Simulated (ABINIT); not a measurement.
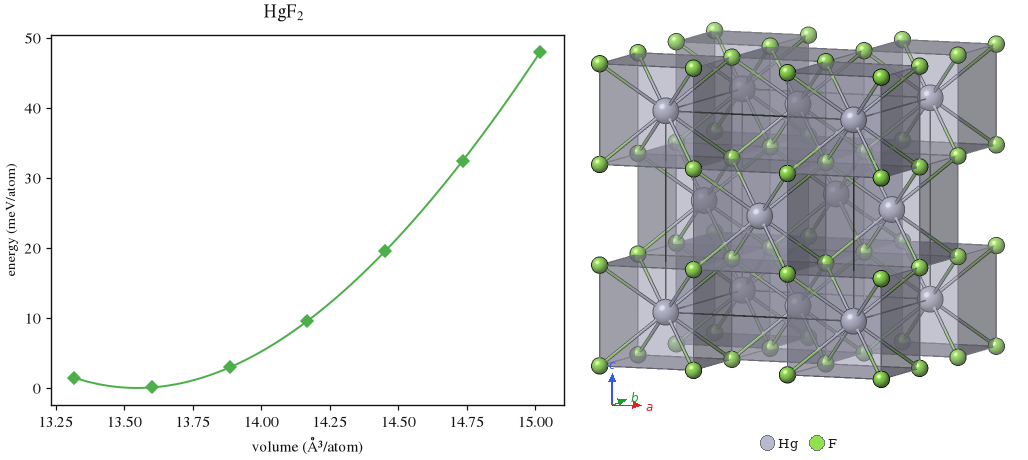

Plotted: energy against volume for HgF₂, space group Fm-3m (No. 225). The conventional cell is drawn beside the plot.

Starting cell:
```cif
data_structure
_symmetry_space_group_name_H-M 'P 1'
_symmetry_Int_Tables_number 1
_cell_length_a 3.9174
_cell_length_b 3.9174
_cell_length_c 3.9174
_cell_angle_alpha 60.000
_cell_angle_beta 60.000
_cell_angle_gamma 60.000
_cell_volume 42.51
loop_
_atom_site_label
_atom_site_type_symbol
_atom_site_fract_x
_atom_site_fract_y
_atom_site_fract_z
_atom_site_occupancy
Hg1 Hg 0.00000 0.00000 0.00000 1
F1 F 0.75000 0.75000 0.75000 1
F2 F 0.25000 0.25000 0.25000 1
```

Computed with ABINIT 10.8.3: plane-wave DFT, no spin polarisation; energies at scaled volumes of the given cell, shape and fractions fixed, counted from the fit's minimum, third-order Birch-Murnaghan fit. Level: LDA.

k mesh 8×8×8; occupations Fermi–Dirac; smearing width 0.05 eV; potentials JTH PAW LDA v2.0; wave cutoff 625.9 eV; program settings ecut fine grid 1224.51 eV.

From this curve and the settings, what does the calculation give for the pressure at the same points?

The pressure falls from 1.95 GPa at volume 13.32 Å³/atom to −9.64 GPa at 15.02 Å³/atom, and changes sign near 13.53 Å³/atom.

| volume (Å³/atom) | pressure (GPa) |
| --- | --- |
| 13.32 | 1.95 |
| 13.60 | −0.65 |
| 13.89 | −2.95 |
| 14.17 | −4.94 |
| 14.45 | −6.72 |
| 14.74 | −8.28 |
| 15.02 | −9.64 |

Caveats: pressures at fixed basis lie under the slope of the energies; spin-orbit coupling left out, heavy elements.

Timing: the LDA equation of state behind this (3 atoms in its input) needed 1.8 min (wall time) on 4 MPI ranks of Arm Neoverse V2. Launch command: `mpirun --bind-to none -np 4 abinit run.abi > log 2>&1`. The host was shared with other jobs.
